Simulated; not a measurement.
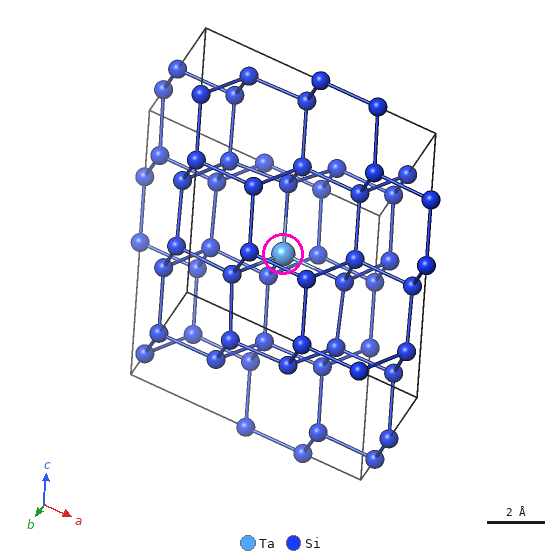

Ball-and-stick drawing of the structure, looking from a general direction. The outline marks the supercell. The host is Si, in a cell of 32 sites, and the cell carries a charge of +1. A ring marks the defect's site.

Q: Name the defect and give its surroundings.

A: Tantalum on a silicon site (a substitutional impurity). It is bonded to four Si in a tetrahedral arrangement at about 2.5 Å.

The atoms were relaxed in the host's cell with DFT PBEsol, scalar-relativistic, plane waves, PAW.

Cost: the PBEsol relaxation behind this took 22 s on 8 threads of Intel Xeon at 2.5 GHz (Skylake/Cascade Lake). Shared machine; development build.
